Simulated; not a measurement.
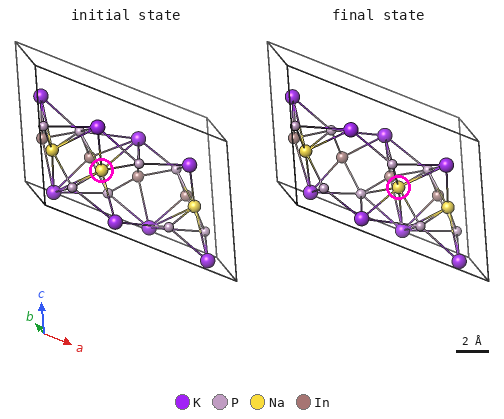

The two relaxed end points of a path for a defect cell of composition K$_{8}$Na$_{3}$In$_{4}$P$_{8}$ with a Na vacancy (23 atoms in the cell). Style: ball-and-stick. Shown: the simulation cell (origin moved), slightly off an axis. The moving atom is ringed, with any periodic copies. Bonds to atoms that aren't drawn are left out.

The calculation used DFT, PAW plane waves, PBE.

Settings: plane-wave cutoff 420 eV; k-point mesh 1 × 2 × 2; Fermi-Dirac smearing 0.1 eV; 3 movable images; climbing image; force threshold 0.05 eV/Å; iteration limit 40.

Start:
```xyz
23
Lattice="0.0000 0.0000 13.4598 6.7518 0.0000 0.0000 3.3759 7.5634 -3.3649" Properties=species:S:1:pos:R:3 pbc="T T T"
K     5.0496    4.8658    3.3311
K     5.2463    2.5621   -0.2121
K     1.6737    2.6944    3.3953
K     8.5426    4.9074   -0.0025
P     4.8482    1.4719    3.3766
P     5.2975    6.0720    0.0142
P     8.2242    6.0884    3.3502
P     2.0036    1.5161    0.0429
Na    6.7412    0.0230    1.5682
Na    3.3917    7.5613    1.6807
In    6.7591    7.5617    1.6808
In    6.7452    7.5600   -1.6672
K     4.7826    5.0572    9.9039
K     5.1663    2.6531    6.7292
K     1.4072    2.5041   10.2824
K     8.6221    4.9983    6.9386
P     4.7165    1.5298   10.0487
P     5.3796    6.0442    6.6839
P     8.0924    6.0309   10.1376
P     1.9210    1.4876    6.7124
Na    3.3654    7.5379    5.1588
In    6.7413    7.5620    8.4106
In    3.3694    0.0002    8.3939
```

End:
```xyz
23
Lattice="0.0000 0.0000 13.4598 6.7518 0.0000 0.0000 3.3759 7.5634 -3.3649" Properties=species:S:1:pos:R:3 pbc="T T T"
K     4.8723    5.0039    3.5731
K     5.0717    2.6956    0.0310
K     1.5793    2.6567    3.3633
K     8.4476    4.8655   -0.0346
P     4.8237    1.4890    3.3465
P     5.2728    6.0898   -0.0145
P     8.1178    6.0465    3.3184
P     1.8970    1.4714    0.0113
Na   10.1058    7.5624   -1.6842
Na    3.3786    7.5402    1.7892
In    3.3758    0.0026    5.0285
In    6.7379    7.5624   -1.6839
K     4.9552    4.9044   10.0939
K     5.3368    2.5036    6.9174
K     1.4961    2.5570    9.8831
K     8.7133    5.0577    6.5391
P     4.7420    1.5145   10.1386
P     5.4033    6.0304    6.7740
P     8.1995    6.0721   10.1106
P     2.0271    1.5304    6.6832
Na    6.7548    0.0205   11.6678
In    6.7519    7.5583    8.4284
In    6.7540    7.5622    5.0460
```

Question: What barrier does the band find between them, and by what path?

Answer: The barrier is about 0.39 eV in both directions, with image 2 at the top; the ends have the same energy. It is a vacancy jump: a nearby atom moves into the empty site and leaves its own site empty. A Na atom travels furthest, 3.14 Å from end to end, along +a, on a straight line. At the highest image its nearest neighbour (P) is 2.72 Å away, against 2.94 Å at the start, and the surrounding atoms stand up to 0.31 Å off the mean of their end positions. The band is converged.

Energies of the converged images:

```csv
image,path (Å),E (eV)
0,0.00,0.000
1,0.87,0.192
2,1.74,0.385
3,2.61,0.190
4,3.49,0.000
```

The geometry at the top of the path:

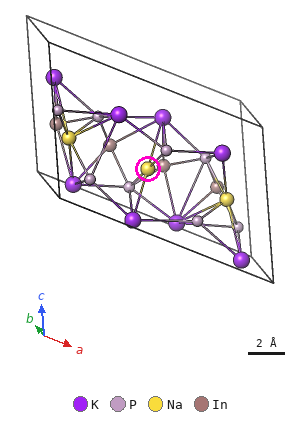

Limits of the set-up: the k-point mesh may be coarse for a cell with partly filled bands; the periodic images lie only 6.8 Å apart, so the values are limited by the cell's size.

The run behind this (23 atoms in its input) needed 2.1 min of wall time on 4 threads of Intel Xeon Platinum 8488C (Sapphire Rapids), with a peak memory of 2.6 GiB. The command was `dft run input.yaml --threads 4 --pin off --max-ram 8192MiB --backend cpu --events-out ev --progress --plain --runs-dir out`. The host was shared with other jobs. The program was a development build.
